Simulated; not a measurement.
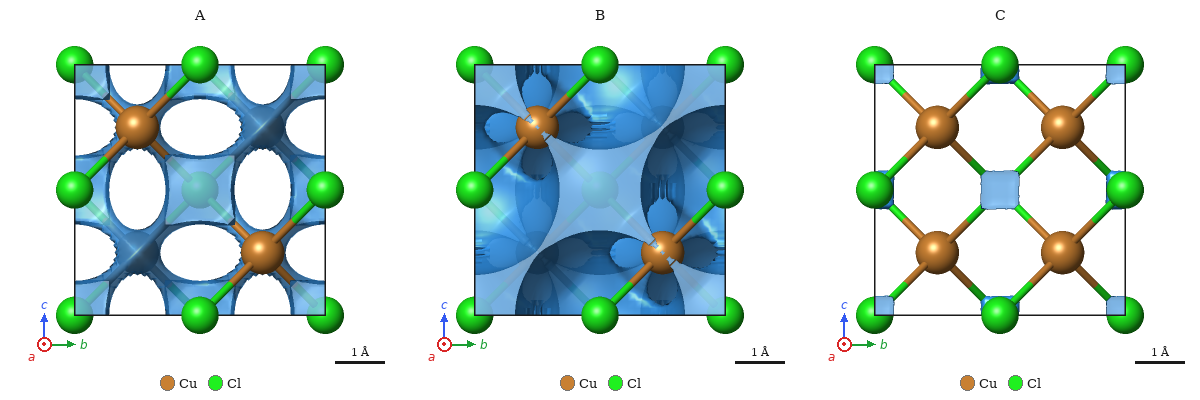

Three surfaces of the space that a probe's centre can reach in CuCl (F-43m, No. 216), computed for probe radii of 0.10, 0.30, 0.55 Å, in shuffled order. Pale faces close the region where the drawn box cuts it.

Atoms are hard spheres with Shannon crystal radii (six-coordinate where tabulated): Cu 0.91 Å, Cl 1.67 Å.

Source of the atomic positions: coordinates from a relaxation with the program, DFT, LDA, plane waves, PAW.

```cif
data_structure
_symmetry_space_group_name_H-M 'F-43m'
_symmetry_Int_Tables_number 216
_cell_length_a 5.2077
_cell_length_b 5.2077
_cell_length_c 5.2077
_cell_angle_alpha 90.000
_cell_angle_beta 90.000
_cell_angle_gamma 90.000
_cell_volume 141.24
loop_
_atom_site_label
_atom_site_type_symbol
_atom_site_symmetry_multiplicity
_atom_site_Wyckoff_symbol
_atom_site_fract_x
_atom_site_fract_y
_atom_site_fract_z
_atom_site_occupancy
Cu1 Cu 4 c 0.25000 0.75000 0.75000 1
Cl1 Cl 4 b 0.50000 0.00000 0.00000 1
```

### Which panel belongs to which radius, and what does each show?

B: 0.10 Å, a three-dimensional network, 28 % of the volume. A: 0.30 Å, a three-dimensional network, 10 % of the volume. C: 0.55 Å, isolated pockets that do not connect across cells, 1.6 % of the volume. The larger the probe, the smaller the space left to it.

Run time: the LDA relaxation behind this (2 atoms in its input) needed 5.8 s (wall time) on 2 threads of Intel Xeon 6975P-C (Granite Rapids), with a peak memory of 0.5 GiB. Command: `dft run input.yaml --threads 2 --pin off --max-ram 2211MiB --backend cpu --events-out ev --progress --plain --runs-dir out`. The host was shared, and the program was a development build.
